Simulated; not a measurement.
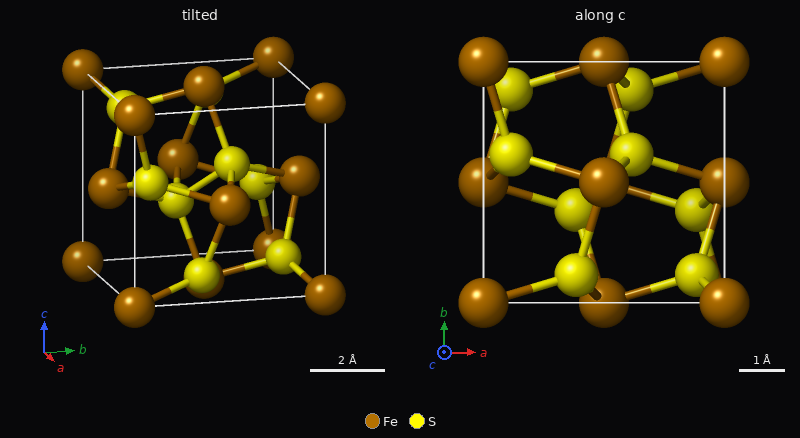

We look at a ball-and-stick model of the crystal slightly off an axis and along the c axis. The conventional unit cell is drawn as a box.

FeS2, pyrite, space group Pa-3 (No. 205), a = 5.403 Å, b = 5.403 Å, c = 5.403 Å, α = 90.00°, β = 90.00°, γ = 90.00°. The initial geometry was a structure listed in the Materials Project. Earlier steps of the study may have refined or changed the cell and positions. A calculation with the program used it as input.

This one geometry was computed with an electronic-structure code (DFT, plane waves, PAW) at six levels of theory: LDA, r2SCAN, dielectric-dependent PBE0 (fraction 1/eps_inf of PBE), PBE, r2SCAN0 and HSE06. It was relaxed beforehand with r2SCAN.

**Which level gives the highest pressure at this volume, and what does that say about its equilibrium volume?**

Highest: r2SCAN0 (2.5 GPa), which points to the largest equilibrium volume. Lowest, with the smallest volume: LDA (-10.8 GPa). Levels within 0.5 GPa of each other can't be told apart.

**How does the band gap change with the level of theory?**

LDA: a gap of 0.56 eV, indirect; PBE: a gap of 0.61 eV, indirect; r2SCAN: a gap of 0.91 eV, indirect; dielectric-dependent PBE0 (fraction 1/eps_inf of PBE): a gap of 1.02 eV, indirect; HSE06: a gap of 2.23 eV, direct; r2SCAN0: a gap of 3.26 eV, direct.

**Collect the results in a table.**

| level | cutoff (eV) | k-mesh of the run's cell | gap (eV) | pressure (GPa) |
| --- | --- | --- | --- | --- |
| LDA | 420 | 6×6×6 | 0.56 | -10.8 |
| r2SCAN | 500 | 6×6×6 | 0.91 | 0.0 |
| dielectric-dependent PBE0 (fraction 1/eps_inf of PBE) | 420 | 4×4×4 | 1.02 | -0.5 |
| PBE | 420 | 6×6×6 | 0.61 | 0.4 |
| r2SCAN0 | 500 | 4×4×4 | 3.26 | 2.5 |
| HSE06 | 420 | 4×4×4 | 2.23 | 0.1 |

Gaps are taken on the k-mesh, the band path or extra points of each run.

Time and hardware: 6 timed runs behind this (inputs of 12 atoms) took 2.7 s to 2 min of wall time each (median 45 s), on 8 threads of AMD EPYC 7R43 (Zen 3). For example: LDA single point, 2.7 s; PBE band structure, 4.7 s; r2SCAN single point, 5.1 s; HSE06 single point, 92 s; r2SCAN0 single point, 2 min. Launch command: `dft run input.yaml --threads 8 --pin off --max-ram 12902MiB --backend cpu --events-out ev --progress --plain --runs-dir out`. The times give a sense of scale, and aren't a controlled comparison. The hosts were shared with other jobs. The program was a development build.
